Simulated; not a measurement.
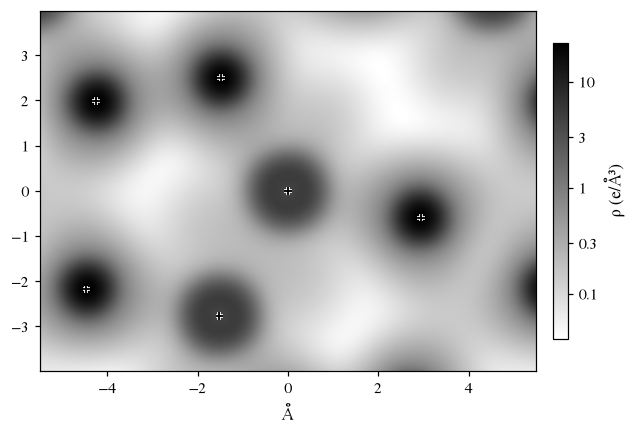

The valence electron density on a plane through atoms (crosses mark nuclei in the plane).

Theory: DFT r2SCAN, scalar-relativistic, plane waves, PAW.

Candidates:
A. NbSb2, a = 10.28 Å, b = 3.68 Å, c = 8.40 Å, α = 90.00°, β = 120.09°, γ = 90.00°. Space group C2/m.
B. MnPt, a = 2.94 Å, b = 2.94 Å, c = 3.48 Å, α = 90.00°, β = 90.00°, γ = 90.00°. Space group P4/mmm; spin-polarised.

Question: Which system is this?

Answer: Candidate A: NbSb2 on the (010) plane of the conventional cell, which holds Nb and Sb. Sb–Sb (2.81 Å): ρ at the midpoint is about 0.41 e/Å³. Nb–Sb (2.91 Å): ρ at the midpoint is about 0.34 e/Å³.

Timing: one of the runs behind this, the r2SCAN cell relaxation, took 14 min of wall time on one thread of Arm Neoverse V1. Shared host; development build.
